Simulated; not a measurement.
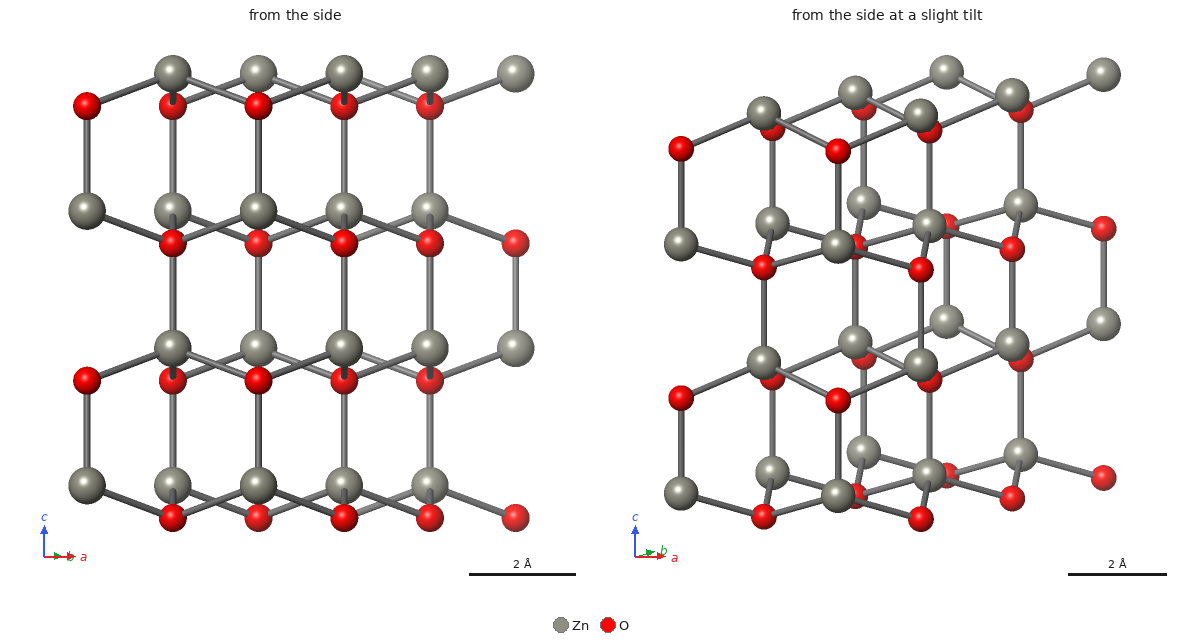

A ball-and-stick picture of a periodic slab, seen from the side and from the side at a slight tilt. The surface normal points up in side views; the vacuum is left out. 2×3 cells are drawn in the plane, with atoms at the edges repeated.

The cell holds 4 Zn, 4 O.

> How is each face terminated?

The top face ends in Zn, the bottom face in O. The faces differ, so the slab can carry a dipole.

> How far apart are the outermost atoms along the normal?

About 8 Å from the lowest to the highest atom.

> State the number of planes and their content from above.

Eight planes: Zn / O / Zn / O / Zn / O / Zn / O.

The cell started as a measured structure from the Crystallography Open Database. The crystal was then opened or pressed together across a cut. It was run through an electronic-structure code as a DFT input.

At this level of theory the run's own cell isn't at rest (forces up to 1.5 eV/Å), so its distances can differ from those at equilibrium, the more so the softer the solid.

Run time: the PBE single point behind this (8 atoms in its input) took 6.1 s (wall time) on 2 threads of Intel Xeon 6975P-C (Granite Rapids), with a peak memory of 0.51 GiB. The host was shared, so the time is rough. The program was a development build.
